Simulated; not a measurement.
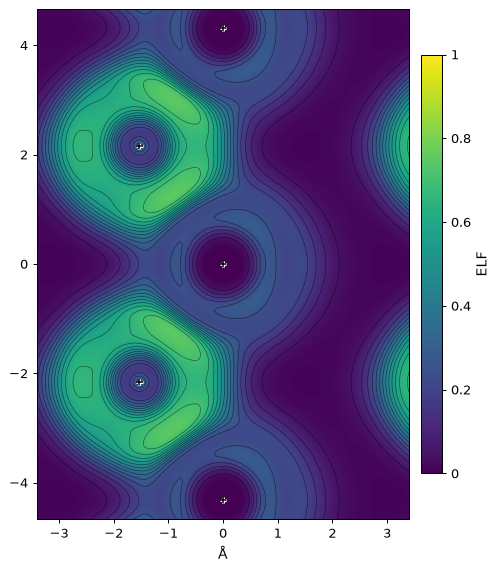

The ELF on a plane through atoms (crosses mark nuclei in the plane).

The calculation used DFT PBE+D3(BJ), scalar-relativistic, plane waves, PAW.

Candidates:
A. In₆SiAs₆H₄Cl₄ (slab), a = 8.64 Å, b = 6.11 Å, c = 26.46 Å, α = 90.00°, β = 90.00°, γ = 90.00°. Relaxed with some atoms held in place (force components of up to 0.6 eV/Å remain on those).
B. InAs, a = 6.11 Å, b = 6.11 Å, c = 6.11 Å, α = 90.00°, β = 90.00°, γ = 90.00°. Space group F-43m.
C. In₃As₃H₂ (slab), a = 8.64 Å, b = 6.11 Å, c = 21.75 Å, α = 90.00°, β = 90.00°, γ = 90.00°. Relaxed with some atoms held in place (force components of up to 0.6 eV/Å remain on those).

Q: Which candidate gave the map?

A: Candidate B: InAs on the (101) plane of the conventional cell, which holds In and As. In–As (2.65 Å): the ELF peaks at about 0.75 between the atoms.

Time and hardware: 3 timed runs behind this (inputs of 2 to 21 atoms) took 4.5 s to 13 min of wall time each, on 4 to 8 threads of various AMD EPYC, Arm Neoverse and Intel Xeon processors. The hosts were shared with other jobs. The program was a development build.
